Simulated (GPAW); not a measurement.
System: TiO (space group Pm-3m).

How it was computed, with GPAW 26.7.0: PAW DFT in plane waves, on a grid or in atomic orbitals, no spin polarisation; energies at scaled volumes of the given cell, shape and fractions fixed, counted from the fit's minimum, third-order Birch-Murnaghan fit. All runs: no spin polarisation.

```csv
setting,value
occupations,Fermi–Dirac
smearing width,0.05 eV
wave cutoff,800 eV
```

Settings that differ: PBEsol: k mesh 7×7×7, potentials PAW-data-sets-made-by gpaw-setup-for-the-functional; LDA: k mesh 5×5×5, potentials GPAW-PAW-data-sets-(gpaw-data-1.2.1).

Predict the pressure against volume, with one curve for each functional. The cases: PBEsol; LDA.

The fitted equilibrium volumes, smallest first, are LDA 10.711, PBEsol 11.019 Å³/atom. The fitted bulk moduli, smallest first, are PBEsol 225.6, LDA 242.2 GPa. For PBEsol, the pressure falls from 6.79 GPa at volume 10.69 Å³/atom to −17.12 GPa at 12.06 Å³/atom, and changes sign near 11.00 Å³/atom. For LDA, the pressure falls from 0.01 GPa at volume 10.69 Å³/atom to −22.57 GPa at 12.06 Å³/atom.

PBEsol:
| volume (Å³/atom) | pressure (GPa) |
| --- | --- |
| 10.69 | 6.79 |
| 10.92 | 1.65 |
| 11.15 | −2.96 |
| 11.38 | −7.11 |
| 11.60 | −10.82 |
| 11.83 | −14.14 |
| 12.06 | −17.12 |

LDA:
| volume (Å³/atom) | pressure (GPa) |
| --- | --- |
| 10.69 | 0.01 |
| 10.92 | −4.90 |
| 11.15 | −9.28 |
| 11.38 | −13.19 |
| 11.60 | −16.68 |
| 11.83 | −19.79 |
| 12.06 | −22.57 |

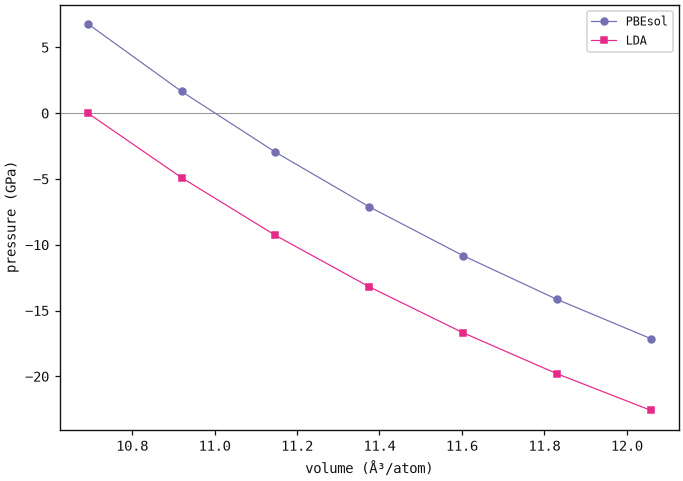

Limits of the calculation: the fit and the printed pressures may not fully agree, or the minimum may lie near the end of the range (LDA).

Wall times with 6 atoms in the input: LDA equation of state, 4.7 min; PBEsol equation of state, 9.1 min. They ran on one thread of Arm Neoverse V1. This isn't a like-for-like benchmark. The hosts were shared with other jobs, which can slow a run.
